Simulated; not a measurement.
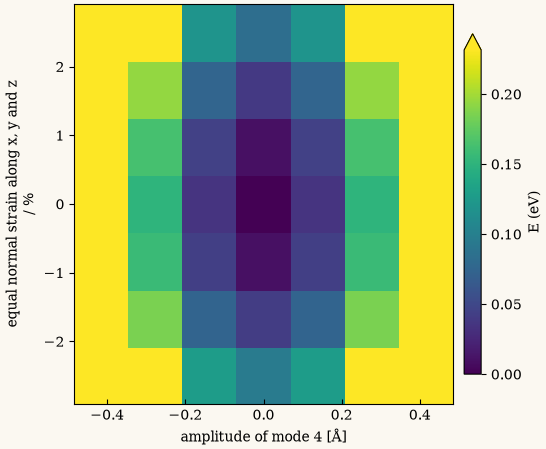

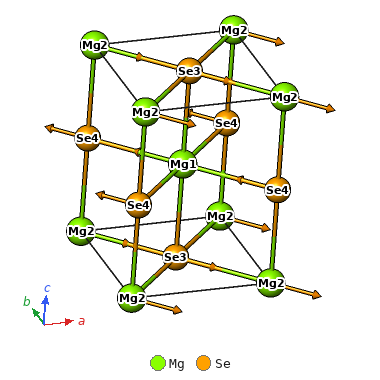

Energy landscape of MgSe (Fm-3m, No. 225; 4 atoms in the cell). The energy is mapped over a normal mode and a strain (zone-centre modes of the 4-atom cell of this scan, which folds in the wave vector (0, 1/2, 1/2) of the primitive cell) (x, y and z along the cube axes). Coordinates scanned: (1) amplitude of mode 4 (78 cm⁻¹), largest displacement in the unstrained cell; (2) equal normal strain along x, y and z. Nothing is relaxed (the pattern is fixed in fractional coordinates). Grid: 7 × 7 points; 28 points were computed and 21 follow by symmetry. Points are written as (first, second). Energies: eV per cell, counted from the lowest grid point. Theory: DFT PBE, scalar-relativistic, plane waves, PAW. Settings: cutoff 520 eV, k-mesh 8×8×6 in the order of the run's cell vectors, gaussian smearing 0.05 eV, no spin polarisation.

In the figure: one coloured cell a grid point, one colour for all values above the top of the scale. The second picture is the structure at the lowest point

Question: What does the map say about the system?

Answer: The lowest grid point is at (0.000 Å, 0.00 %). No other kind of well shows on this grid. The highest grid point, (−0.415 Å, 2.50 %), lies 0.472 eV above the lowest. The gap on the k-mesh is 1.8 eV at the lowest point and runs from 1.0 to 1.9 eV over the map.

The whole map (28 points run) took 12 min on 1 thread of Arm Neoverse N1, with other jobs on the host.
